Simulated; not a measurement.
RbBr: several calculations on one system

## 1. Vibrations

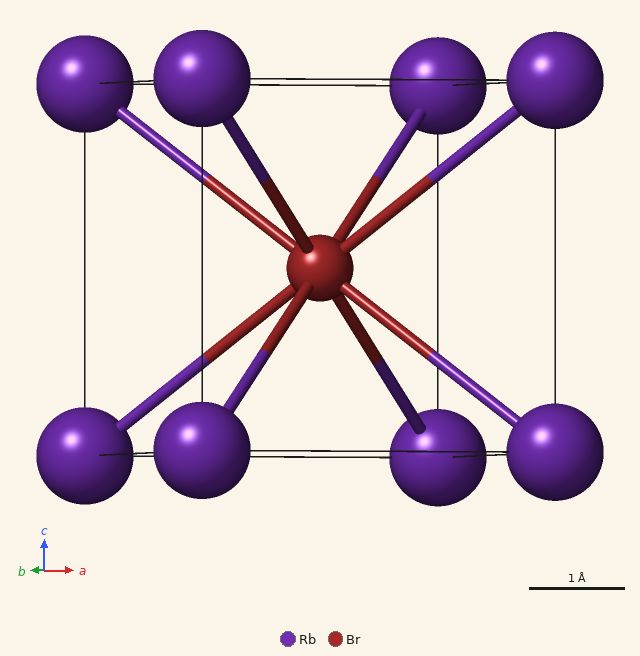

Normal modes of crystalline RbBr relaxed at 1 GPa, at the zone centre. Style: ball-and-stick. Shown: the cell of the calculation, from a free direction.

Level of theory: DFT LDA, scalar-relativistic, plane waves, PAW. Set-up: plane-wave cutoff 420 eV; k-point mesh 6 × 6 × 6; occupations fixed; target pressure 1 GPa; no spin polarisation.

Frequencies are those without the non-analytic (LO–TO) term.

Q: List the optical modes.

A: The calculation's cell holds 2 atoms, so there are 3 optical modes, in 1 level. The optical modes span T₁u. No level is unstable.

```json
{"level": "1", "symmetry": "T₁u", "frequency (cm⁻¹)": "99", "activity": "infrared-active"}
```

The modes drawn as arrows (one member of each degenerate set):

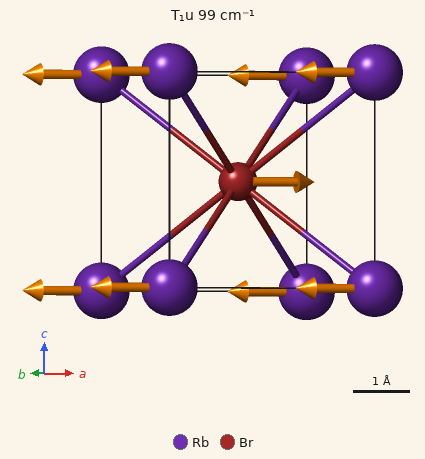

## 2. Vibrations

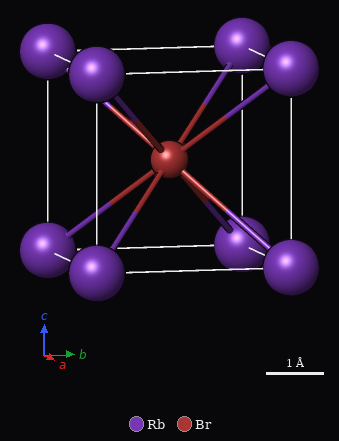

Normal modes of solid RbBr relaxed at 20 GPa, space group Pm-3m (No. 221), at the zone centre. Style: ball-and-stick. Shown: the cell of the calculation, slightly off an axis.

Level of theory: DFT LDA, scalar-relativistic, plane waves, PAW. Set-up: plane-wave cutoff 420 eV; k-point mesh 6 × 6 × 6; occupations fixed; target pressure 20 GPa; no spin polarisation.

Frequencies are those without the non-analytic (LO–TO) term.

Q: Which optical modes does it have, at what frequencies, and is it stable there?

A: The calculation's cell holds 2 atoms, so there are 3 optical modes, in 1 level. The optical modes span T₁u. No level is unstable.

| level | symmetry | frequency (cm⁻¹) | activity |
| --- | --- | --- | --- |
| 1 | T₁u | 190 | infrared-active |

The displacement patterns (one member of each degenerate set):

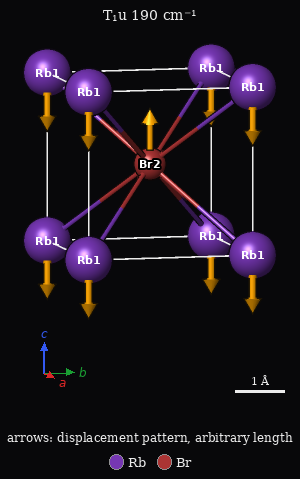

## 3. One mode

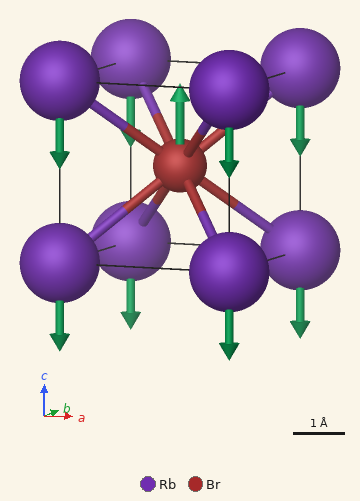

One vibrational mode of crystalline RbBr relaxed at 12 GPa at the zone centre. Displacements are drawn as green arrows; their common scale and sign are arbitrary. A ball-and-stick model of the cell of the calculation, seen slightly off an axis.

These are results of an electronic-structure code, DFT LDA, scalar-relativistic, plane waves, PAW, not measurements. Settings: plane-wave cutoff 420 eV; k-point mesh 6 × 6 × 6; occupations fixed; target pressure 12 GPa; no spin polarisation.

Frequencies are those without the non-analytic (LO–TO) term.

### Give the symmetry, activity and frequency of this mode.

This is the T₁u mode (triply degenerate; one member of the set is drawn) at 162 cm⁻¹, the only optical level, infrared-active by symmetry. The Br sublattice moves against the Rb sublattice, along c; the kinetic energy is shared as Br 52 %, Rb 48 %. Its infrared intensity is 2.5 (D/Å)²/amu for the set. The value is the transverse one; the longitudinal partner lies at 190 cm⁻¹.

## 4. One mode

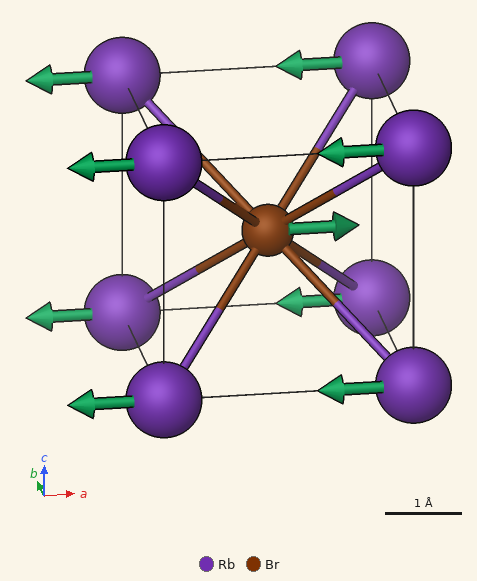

One vibrational mode of crystalline RbBr relaxed at 40 GPa at the zone centre. Displacements are drawn as green arrows; their common scale and sign are arbitrary. A ball-and-stick model of the cell of the calculation, seen from a free direction.

All numbers below come from an electronic-structure code, DFT LDA, scalar-relativistic, plane waves, PAW.

Input file:
```yaml
crystal:
  lattice:
    - [3.3524410774, 0.0, 0.0]
    - [0.0, 3.3524410774, 0.0]
    - [0.0, 0.0, 3.3524410774]
  atoms:
    - { symbol: Rb, position: [0.0, 0.0, 0.0] }
    - { symbol: Br, position: [0.5, 0.5, 0.5] }
basis:
  ecutwfc: 420
kpoints:
  mp_grid: { grid: [6, 6, 6] }
hamiltonian:
  xc: lda
scf:
  occupations: { method: fixed }
output:
  eigenvalues: true
phonons:
  method: dfpt
  dielectric: true
  rigid_motions: translations
  eigenvectors: true
```

Frequencies are those without the non-analytic (LO–TO) term.

Give the symmetry, activity and frequency of this mode.

This is the T₁u mode (triply degenerate; one member of the set is drawn) at 239 cm⁻¹, the only optical level, infrared-active by symmetry. The Br sublattice moves against the Rb sublattice, along a; the kinetic energy is shared as Br 52 %, Rb 48 %. Its infrared intensity is 2.6 (D/Å)²/amu for the set. The value is the transverse one; the longitudinal partner lies at 260 cm⁻¹.

## 5. Softest mode

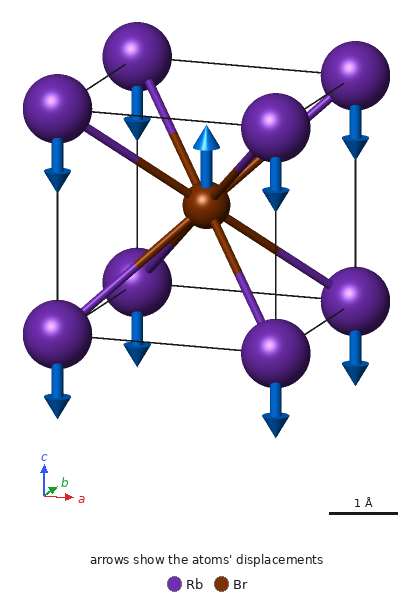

The lowest optical mode of crystalline RbBr relaxed at 30 GPa, space group Pm-3m (No. 221), at the zone centre. The blue arrows are the displacements of the atoms (eigenvector over the root of the mass), of arbitrary overall length and sign. Style: ball-and-stick. Shown: the cell of the calculation, slightly off an axis.

Method: DFT LDA, scalar-relativistic, plane waves, PAW. (plane-wave cutoff 420 eV; k-point mesh 6 × 6 × 6; occupations fixed; target pressure 30 GPa; no spin polarisation)

Frequencies are those without the non-analytic (LO–TO) term.

Question: Is the structure stable against all modes at this point?

Answer: Yes: this softest mode has a real frequency, and so have all others here. That speaks for this wave vector alone: the rest of the zone isn't judged here. This is the T₁u mode (triply degenerate; one member of the set is drawn) at 217 cm⁻¹, the only optical level, infrared-active by symmetry. The Br sublattice moves against the Rb sublattice, along c; the kinetic energy is shared as Br 52 %, Rb 48 %. Its infrared intensity is 2.5 (D/Å)²/amu for the set. The value is the transverse one; the longitudinal partner lies at 239 cm⁻¹.

## 6. Softest mode

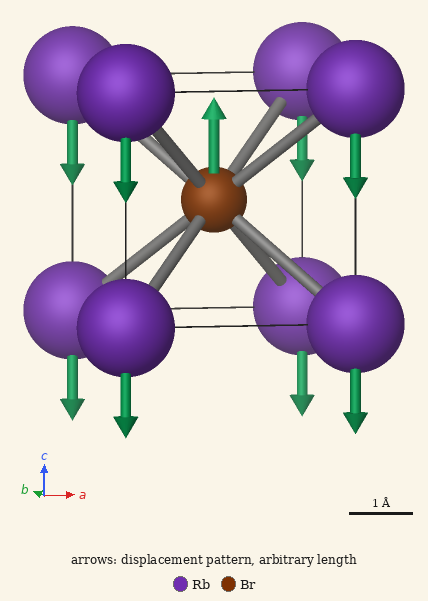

The lowest optical mode of solid RbBr relaxed at 4 GPa, space group Pm-3m (No. 221), at the zone centre. Displacements are drawn as green arrows; their common scale and sign are arbitrary. The picture is a ball-and-stick view of the cell of the calculation, seen from a free direction.

Theory: DFT LDA, scalar-relativistic, plane waves, PAW. (plane-wave cutoff 420 eV; k-point mesh 6 × 6 × 6; occupations fixed; target pressure 4 GPa; no spin polarisation)

Frequencies are those without the non-analytic (LO–TO) term.

**Is this crystal at a minimum with respect to the drawn distortion?**

Yes: this softest mode has a real frequency, and so have all others here. That speaks for this wave vector alone: the rest of the zone isn't judged here. This is the T₁u mode (triply degenerate; one member of the set is drawn) at 15.1 meV, the only optical level, infrared-active by symmetry. The Br sublattice moves against the Rb sublattice, along c; the kinetic energy is shared as Br 52 %, Rb 48 %. Its infrared intensity is 2.5 (D/Å)²/amu for the set. The value is the transverse one; the longitudinal partner lies at 156 cm⁻¹.

Timing: 6 timed runs behind this (LDA phonon) needed 6.8 to 11 s of wall time each (median 7.8 s), on one thread (processor not recorded). The program was a development build.
